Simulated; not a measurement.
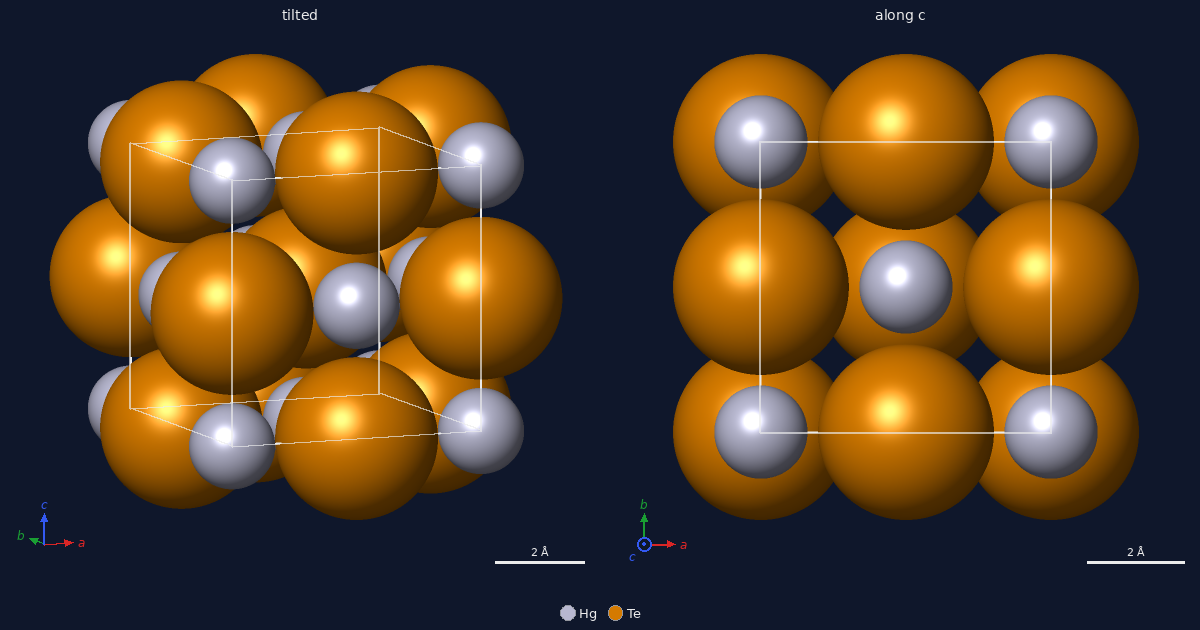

Crystal structure, space-filling style, seen slightly off an axis and along the c axis. Atoms at the boundary of the conventional unit cell (the box) are drawn once for each face, edge or corner they touch.

HgTe, rock salt (NaCl type), space group Fm-3m (No. 225), a = 6.040 Å, b = 6.040 Å, c = 6.040 Å, α = 90.00°, β = 90.00°, γ = 90.00°. Provenance: a structure as deposited in the Crystallography Open Database. Earlier steps of the study may have refined or changed the cell and positions. An electronic-structure calculation with the program was run on it.

This one geometry was computed with an electronic-structure code (DFT, plane waves, PAW) at four levels of theory: PBEsol, r2SCAN, PBE+D3(BJ) with spin-orbit coupling and PBE+D3(BJ).

### Which level gives the highest pressure at this volume, and what does that say about its equilibrium volume?

Highest: r2SCAN (1.5 GPa), which points to the largest equilibrium volume. Lowest, with the smallest volume: PBEsol (-1.0 GPa). Levels within 0.5 GPa of each other can't be told apart.

### How does the band gap change with the level of theory?

All levels give a metal.

### Collect the results in a table.

| level | cutoff (eV) | k-mesh of the run's cell | gap (eV) | pressure (GPa) |
| --- | --- | --- | --- | --- |
| PBEsol | 420 | 12×12×12 | metal | -1.0 |
| r2SCAN | 500 | 12×12×12 | metal | 1.5 |
| PBE+D3(BJ) with spin-orbit coupling | 420 | 12×12×12 | metal | -0.3 |
| PBE+D3(BJ) | 420 | 12×12×12 | metal | 0.0 |

Gaps are taken on the k-mesh or band path of each run.

Wall time of the runs with 2 atoms in the input: PBE+D3(BJ) single point, 17 s; PBEsol single point, 26 s; r2SCAN single point, 47 s; PBE+D3(BJ) single point with spin-orbit coupling, 71 s. They ran on one thread of Arm Neoverse V1 or Intel Xeon 6975P-C (Granite Rapids). Launch command: `dft run input.yaml --threads 1 --pin off --max-ram 2560MiB --backend cpu --events-out ev --progress --plain --runs-dir out`. This isn't a like-for-like benchmark. The hosts were shared, and the program was a development build.
